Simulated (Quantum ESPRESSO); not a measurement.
# W: 7 runs along one coordinate

System: W (1 atom in the cell).
Method: Kohn-Sham DFT of a periodic cell, r2SCAN, SG15 PBE 1.2, no spin polarisation (Quantum ESPRESSO 7.5).

The 7 runs differ only in the geometry, by an even scaling of the cell at fixed fractional positions. The structure derives from an entry of the Crystallography Open Database.

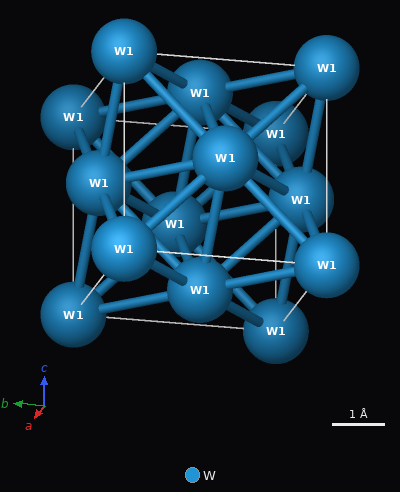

Figure 1. The structure of run 4 (ball-and-stick view of the cell 4 times as large as that of the calculation, set on its symmetry axes, seen at an oblique angle; atoms are numbered from 1 in the order of the input). An atom can appear more than once, as a periodic image.

**Input of run 4**
```
&CONTROL
  calculation = 'scf'
  prefix = 'pwscf'
  outdir = './tmp'
  pseudo_dir = './pseudo'
  tstress = .true.
  disk_io = 'nowf'
/
&SYSTEM
  ibrav = 0
  nat = 1
  ntyp = 1
  ecutwfc = 75
  nbnd = 21
  input_dft = 'r2scan'
  occupations = 'smearing'
  smearing = 'fd'
  degauss = 0.00367493
  nosym = .true.
  nr1 = 32
  nr2 = 32
  nr3 = 32
/
&ELECTRONS
  conv_thr = 1d-08
  electron_maxstep = 120
  mixing_beta = 0.5
/
ATOMIC_SPECIES
W    183.8400 W_ONCV_PBE-1.2.upf
CELL_PARAMETERS angstrom
   0.0000000000    2.0300000000    2.0300000000
   2.0300000000    0.0000000000    2.0300000000
   2.0300000000    2.0300000000    0.0000000000
ATOMIC_POSITIONS crystal
W      0.0000000000    0.0000000000    0.0000000000
K_POINTS automatic
8 8 8 0 0 0
```

Command:
```bash
OMP_NUM_THREADS=1 mpirun -n 2 pw.x -nk 2 -in pw.in > pw.out
```

Run 6 differs from it as follows:
```diff
-   0.0000000000    2.0300000000    2.0300000000
-   2.0300000000    0.0000000000    2.0300000000
-   2.0300000000    2.0300000000    0.0000000000
+   0.0000000000    2.0567135898    2.0567135898
+   2.0567135898    0.0000000000    2.0567135898
+   2.0567135898    2.0567135898    0.0000000000
```

**Results, with one run withheld**

| run | volume per atom (Å³) | free energy per atom, from the lowest run given (meV) | pressure (GPa) |
| --- | --- | --- | --- |
| 1 | 15.727 | 0.00 | −2.44 |
| 2 | 16.062 | 11.34 | −8.46 |
| 3 | 16.396 | 34.68 | −13.96 |
| 4 | 16.731 | 68.96 | −18.94 |
| 5 | 17.065 | 113.10 | −23.41 |
| 6 | 17.400 | ? | ? |
| 7 | 17.735 | 226.96 | −30.95 |

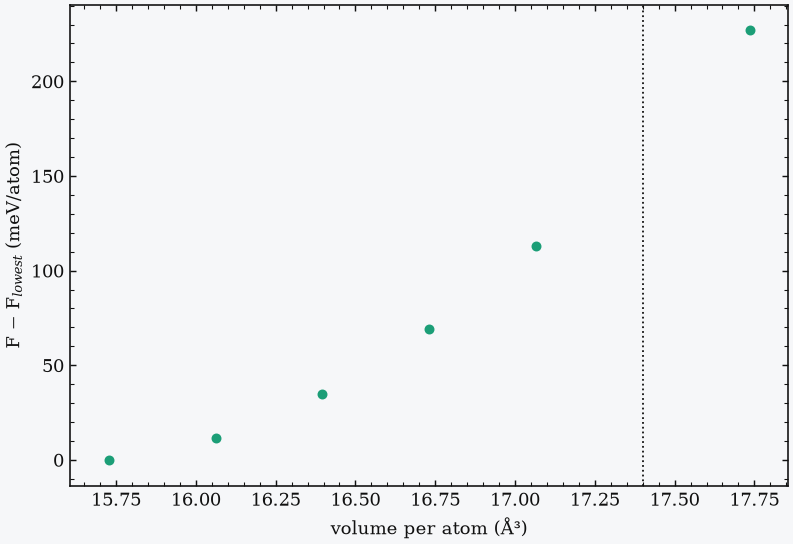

Figure 2. Free energy per atom of the runs given; the dotted line marks run 6.

What should run 6 give?

A cubic polynomial in V^(−2/3) (the Birch–Murnaghan form), fitted to the 6 runs given, misses them by at most 0.06 meV per atom. With x = V^(−2/3) − 0.15369 Å⁻², it reads F = 54.054 − 17130 x + 1.3369e+06 x² − 13867 x³ (meV per atom). At run 6 it gives 166.04 meV per atom, and the run itself gives 166.09. The slope of the fit gives a pressure −dF/dV of −27.31 GPa there, and the run prints −27.40 GPa. The two needn't agree exactly: the fit is approximate, and the printed stress is taken on a finite basis. The fit has no minimum inside this range.

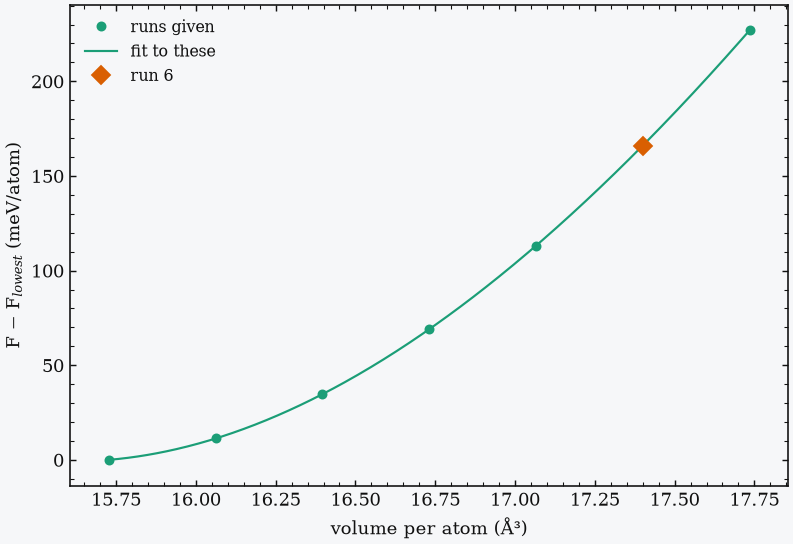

Figure 3. The fit and the withheld run.

**Some lines of the output (run 6)**
```
[...]
     number of k points=   260  Fermi-Dirac smearing, width (Ry)=  0.0037
     total energy              =    -542.52354520 Ry
     total energy              =    -542.74208148 Ry
     total energy              =    -542.75213604 Ry
     total energy              =    -542.75282606 Ry
     total energy              =    -542.75284678 Ry
     total energy              =    -542.75285368 Ry
     total energy              =    -542.75285390 Ry
     total energy              =    -542.75285393 Ry
     the Fermi energy is    30.9495 ev
!    total energy              =    -542.75285393 Ry
     The total energy is F=E-TS. E is the sum of the following terms:
     Computing stress (Cartesian axis) and pressure
          total   stress  (Ry/bohr**3)                   (kbar)     P=     -273.96
```

Notes: Further notes kept with the run: potentials made for another functional. Points of doubt noted for this run: coarse mesh; potentials made for another functional. Spin–orbit coupling is left out, which matters for W.

Cost: 7 timed runs behind this (r2SCAN single point) took 71 to 82 s of wall time each (median 73 s), on 2 MPI ranks of Intel Xeon 6975P-C (Granite Rapids). The hosts were shared with other jobs.
